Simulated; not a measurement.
```xyz
6
Lattice="3.8941 0.0000 0.0000 0.0000 3.8941 0.0000 0.0000 0.0000 8.0331" Properties=species:S:1:pos:R:3 pbc="T T T"
Bi    1.9470    0.0000    2.7566
Bi    0.0000    1.9470    5.2765
Cl    0.0000    1.9470    1.3697
Cl    1.9470    0.0000    6.6634
O     0.0000    0.0000    4.0166
O     1.9470    1.9470    4.0166
```

Space group P4/nmm; changed on purpose from its base cell (volume × 1.06, shape and atoms relaxed).

The calculation used DFT r2SCAN, scalar-relativistic, plane waves, PAW.

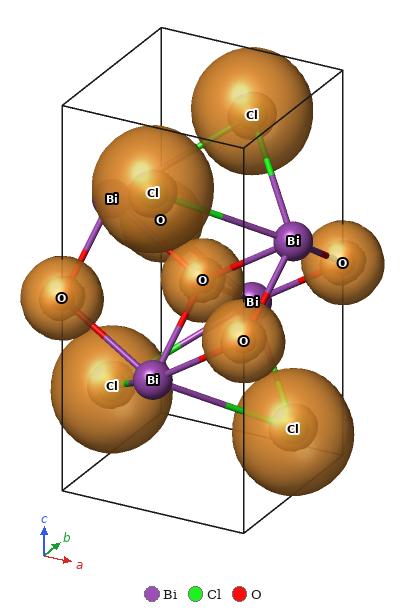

BiClO. Isosurface of the ELF at 0.75 (orange), seen at an oblique angle. Only the valence region is drawn (cores and ρ < 0.01 e/Å³ removed). Sticks mark near contacts.

In a PAW calculation such maps are meaningful between the atoms, not at the nuclei.

### Describe the localisation domains.

The surface consists of two regions wrapped around Cl (the valence shell of each) and two regions wrapped around O (the valence shell of each), counted in one cell of 6 atoms. Regions shared between cells count once. Profiles from the grid: Bi–O (2.32 Å): the ELF peaks at about 0.85 in the valence shell of O, 0.6 Å from its nucleus, and drops to about 0.20 between the two atoms; no shared electron pair shows on this line. Bi–Cl (3.08 Å): the ELF peaks at about 0.85 in the valence shell of Cl, 0.8 Å from its nucleus, and drops to about 0.15 between the two atoms.

Cost: a run of the r2SCAN fixed-volume relaxation behind this (6 atoms in its input) took 98 s (wall time) on 2 threads of Intel Xeon at 2.5 GHz (Skylake/Cascade Lake), with a peak memory of 0.74 GiB. Command: `dft run input.yaml --threads 2 --pin off --max-ram 5120MiB --backend cpu --events-out ev --progress --plain --runs-dir out`. The host was shared, and the program was a development build.
